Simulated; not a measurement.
Input structure:

```yaml
crystal:
  lattice:
    - [3.86165, 0.00000, 0.00000]
    - [0.00000, 3.86165, 0.00000]
    - [0.00000, 0.00000, 3.86165]
  atoms:
    - { symbol: Ru, position: [0.00000, 0.00000, 0.00000] }
    - { symbol: Ru, position: [0.00000, 0.50000, 0.50000] }
    - { symbol: Ru, position: [0.50000, 0.00000, 0.50000] }
    - { symbol: Ru, position: [0.50000, 0.50000, 0.00000] }
```

**Work out the structure from the coordinates.**

The element is ruthenium. The symmetry is that of Fm-3m (No. 225), on a face-centred cubic lattice. Among the common structure types it is face-centred cubic (Cu type). The cell holds four atoms. Each Ru atom is coordinated by twelve Ru in a cuboctahedral arrangement at 2.73 Å. The bonds build a three-dimensional framework.

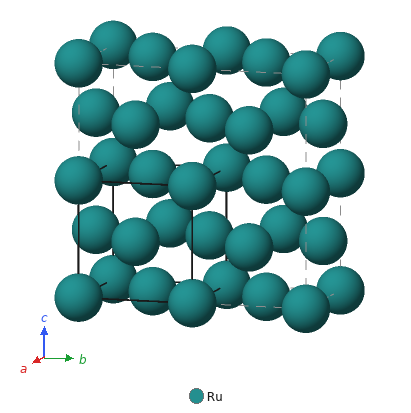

Spheres-only representation of a periodic structure, projected slightly off an axis. The structure is repeated 1×2×2 times; solid lines mark one conventional unit cell.

The model was built from a structure as deposited in the Crystallography Open Database. The cell was then strained or its atoms displaced on purpose. The program was used for an electronic-structure calculation on it.

At this level of theory the cell isn't at rest (stretched, at -11 GPa), so its distances can differ from those at equilibrium, the more so the softer the solid.

The run behind this took 2.3 s of wall time on one thread (processor not recorded). The program was a development build.
